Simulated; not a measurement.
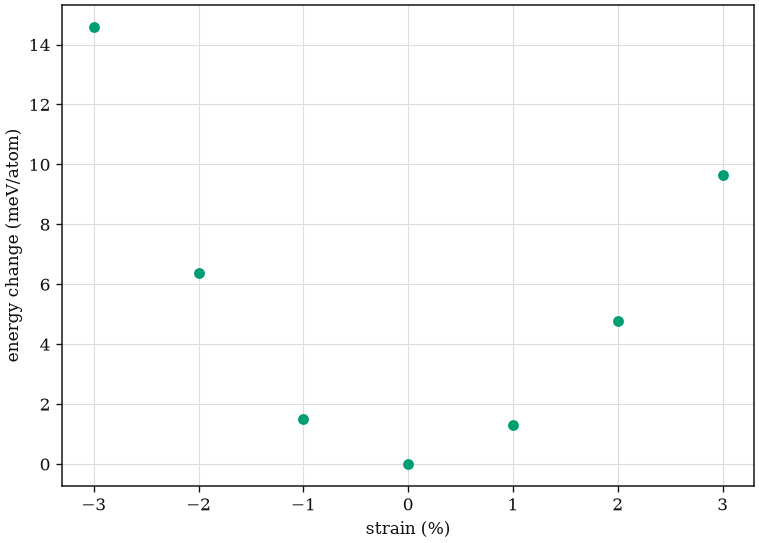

The picture above shows the energy change against strain for ZnPd, space group P4/mmm (No. 123).

Structure:
```xyz
2
Lattice="2.8530 0.0000 0.0000 0.0000 2.8530 0.0000 0.0000 0.0000 3.3665" Properties=species:S:1:pos:R:3 pbc="T T T"
Zn    1.4265    1.4265    1.6832
Pd    0.0000    0.0000    0.0000
```

Computed with an electronic-structure code: energy, stress and cell of a relaxed crystal along a series of strains, atoms and what the cell freedom names relaxed within the symmetry; stress is positive in compression; plane waves with PAW datasets, Γ-centred k mesh; energies extrapolated to zero smearing. Level: PBEsol, no spin polarisation.

- wave cutoff: 420 eV
- k mesh: 14×14×12
- occupations: Gaussian
- smearing width: 0.1 eV
- strain kind: biaxial in the ab plane
- cell freedom: length and tilt of c free

From this curve and the settings, what does the calculation give for the volume change, c/a and stress xx at the same points?

The volume change goes from −1.94 % at strain −3 % to 0.88 % at 3 %, not monotonically, with a high of 0.95 % at 2 %. The c/a falls from 1.2678 at strain −3 % to 1.0894 at 3 %. The stress xx goes from 5.93 GPa at strain −3 % to −2.31 GPa at 3 %, not monotonically, with a low of −2.49 GPa at 2 %, and changes sign near 0 %.

```tsv
strain (%)	volume change (%)	c/a	stress xx (GPa)
-3	-1.94	1.2678	5.93
-2	-1.28	1.2377	3.77
-1	-0.67	1.2080	1.89
0	0.00	1.1800	0.00
1	0.49	1.1509	-1.35
2	0.95	1.1224	-2.49
3	0.88	1.0894	-2.31
```

Keep in mind: stress is not monotonic along the series.

Wall times with 2 atoms in the input: PBEsol single point, 6.5 s; PBEsol cell relaxation (6 runs), 33 to 51 s each. They ran on one thread (processor not recorded). Launch command of the longest: `dft run input.yaml --threads 1 --pin off --max-ram 1331MiB --backend cpu --events-out ev --progress --plain --runs-dir out`. The times give a sense of scale, and aren't a controlled comparison. The program was a development build.
